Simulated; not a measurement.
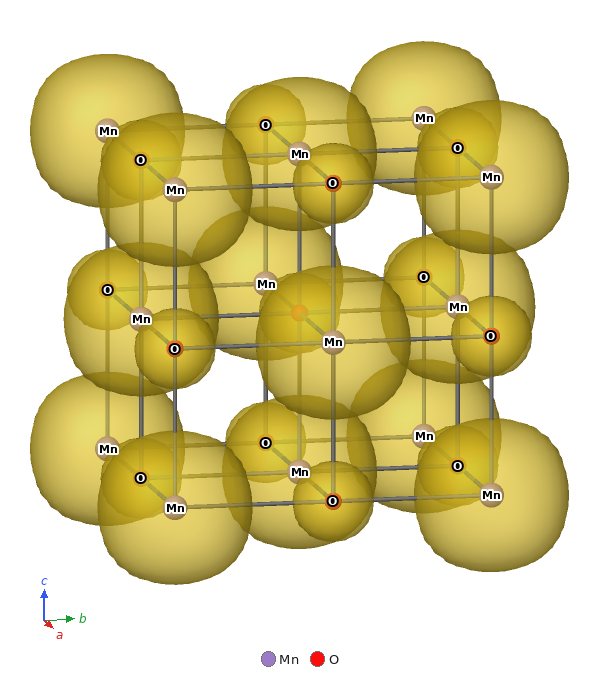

Figure. MnO. Isosurfaces of the spin density at +0.1 (yellow) and −0.1 e/Å³ (cyan), seen slightly off an axis. Sticks mark near contacts.

Space group Fm-3m; spin-polarised.

The calculation used an electronic-structure code, Kohn-Sham DFT of a periodic cell, PBE, built-in PAW.

The density is the valence pseudo-density of a PAW calculation; it isn't the true density close to the nuclei.

> Describe the spin distribution.

The largest spin moments sit on Mn: +4.1 μB (×4) in one cell of 8 atoms, with smaller moments on other sites: O (up to +0.24 μB): parallel main moments, as the calculation's own cell holds one site of this kind. The cell of the calculation (2 atoms) carries 4.8 μB of net spin moment. Only one sign reaches the isovalue.

Run time: the PBE single point behind this (2 atoms in its input) needed 2.1 s of wall time on 2 threads of Arm Neoverse V2, with a peak memory of 0.31 GiB. The host was shared, so the time is rough. The program was a development build.
